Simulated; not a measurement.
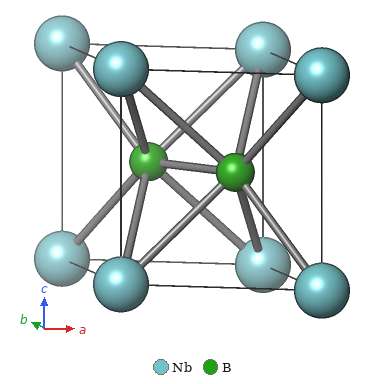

System: NbB₂, space group P6/mmm (No. 191). The picture shows the conventional cell.

The given structure:
```cif
data_structure
_symmetry_space_group_name_H-M 'P 1'
_symmetry_Int_Tables_number 1
_cell_length_a 3.1100
_cell_length_b 3.1100
_cell_length_c 3.2700
_cell_angle_alpha 90.000
_cell_angle_beta 90.000
_cell_angle_gamma 120.000
_cell_volume 27.39
loop_
_atom_site_label
_atom_site_type_symbol
_atom_site_fract_x
_atom_site_fract_y
_atom_site_fract_z
_atom_site_occupancy
Nb1 Nb 0.00000 0.00000 0.00000 1
B1 B 0.33333 0.66667 0.50000 1
B2 B 0.66667 0.33333 0.50000 1
```

Computed with an electronic-structure code: periodic Kohn-Sham DFT of a crystal at fixed atoms, scaled to the stated factor times the given cell; pressure positive in compression. Level: PBEsol.

- method: frozen-core PAW
- relativity: scalar
- k mesh: 15×15×13
- occupations: Fermi–Dirac
- smearing width: 0.08 eV
- wave cutoff: 420 eV
- PAW set: soft_2

V(given) is 9.13 Å³/atom.

What does the calculation give for the pressure and largest field gradient Vzz against V/V(given)? The V/V(given) takes the values 0.94, 0.98, 1.00, 1.01, 1.04.

The pressure falls from 19.7 GPa at V/V(given) 0.94 to −12.0 GPa at 1.04, and changes sign near 1.00. The largest field gradient Vzz falls from 4.544 1e21 V/m² at V/V(given) 0.94 to 4.211 1e21 V/m² at 1.04. The volume at zero pressure from a fit of the pressures is 9.1 Å³/atom. The bulk modulus from that fit is 304 GPa.

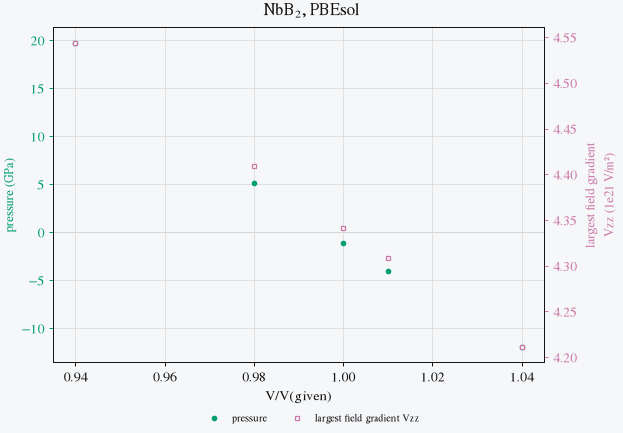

Keep in mind: PAW files made with PBE; field gradient without spin-orbit coupling on heavy atoms; no gap: field gradients move with the k mesh; shape and atomic fractions are frozen while scaling, which makes layered, chain and framework solids too stiff.

Run times: 5 timed runs behind this (inputs of 3 atoms) needed 4.3 to 21 s of wall time each (median 4.5 s), on one thread of Arm Neoverse V2. Launch command: `dft run input.yaml --threads 1 --pin off --max-ram 4096MiB --backend cpu --events-out ev --progress --plain --runs-dir out`. The hosts were shared, and the program was a development build.
